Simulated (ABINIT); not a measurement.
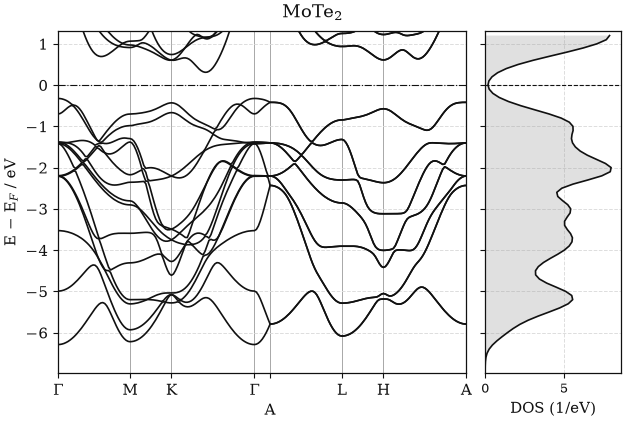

Band structure and density of states. Energies are counted from the Fermi level. The path runs straight from each named point to the next. The DOS curve is built from the levels of the k mesh with Gaussians 0.55 eV wide, which also blur the band edges; ripples of that width can come from the mesh.

The ABINIT input:

```
ndtset 2

pp_dirpath "./"
pseudos "Te.LDA_PW-JTH.xml, Mo.LDA_PW-JTH.xml"

acell 3*1.0 Angstrom
rprim
     3.5182000000     0.0000000000     0.0000000000
    -1.7591000000     3.0468505756     0.0000000000
     0.0000000000     0.0000000000    13.9736000000
ntypat 2
znucl 52 42
natom 6
typat 1 1 1 1 2 2
xred
     0.6666666667     0.3333333333     0.3790000000
     0.3333333333     0.6666666667     0.8790000000
     0.6666666667     0.3333333333     0.1210000000
     0.3333333333     0.6666666667     0.6210000000
     0.6666666667     0.3333333333     0.7500000000
     0.3333333333     0.6666666667     0.2500000000

ecut 408.170794 eV
pawecutdg 30.0

ixc 7

occopt 3
tsmear 0.05 eV

nstep 100

iomode 3
prtwf 0
prteig 0
prtebands 0
prtden1 1

kptopt1 1
ngkpt1 9 9 2
nshiftk1 1
shiftk1 0.0 0.0 0.0
nband1 32
tolvrs1 1.0e-9

iscf2 -2
getden2 1
nband2 38
nbdbuf2 4
tolwfr2 1.0e-11
kptopt2 -7
ndivsm2 8
prteig2 1
prtvol2 -3
kptbounds2
     0.0000000000     0.0000000000     0.0000000000
     0.5000000000     0.0000000000     0.0000000000
     0.3333333333     0.3333333333     0.0000000000
     0.0000000000     0.0000000000     0.0000000000
     0.0000000000     0.0000000000     0.5000000000
     0.5000000000     0.0000000000     0.5000000000
     0.3333333333     0.3333333333     0.5000000000
     0.0000000000     0.0000000000     0.5000000000
```

System: MoTe₂, space group P6_3/mmc, 6 atoms in the cell.

Method: LDA, JTH PAW LDA v2.0, no spin polarisation, no spin-orbit coupling, 9×9×2 k mesh, 408 eV cutoff, Fermi-Dirac smearing of 0.05 eV (ABINIT).

**Is there a gap? Give its size, its kind and where the band edges lie.**

The bands leave a gap. The gap along this path is 0.63 eV and indirect, from the valence-band top at Γ to the conduction-band bottom between K and Γ; the smallest direct gap is 1.03 eV, at K. At A the top valence band lies only 0.09 eV lower.

**Where is the tallest peak of the filled states in the window?**

Within the window shown, the tallest peak of the filled states lies 1.7 eV under the valence-band top, at about 8 states per eV and cell.

**What are the direct gaps at M, L and K?**

The direct gaps are 1.61 eV at M, 1.78 eV at L and 1.03 eV at K.

Spin-orbit coupling is left out, which matters for Te and Mo. LDA, GGA and most meta-GGA functionals understate gaps.

Time and hardware: the LDA band structure behind this (6 atoms in its input) needed 9.8 min of wall time on one thread of Arm Neoverse V1. Launch command: `abinit run.abi > log 2>&1`. The host was shared with other jobs.
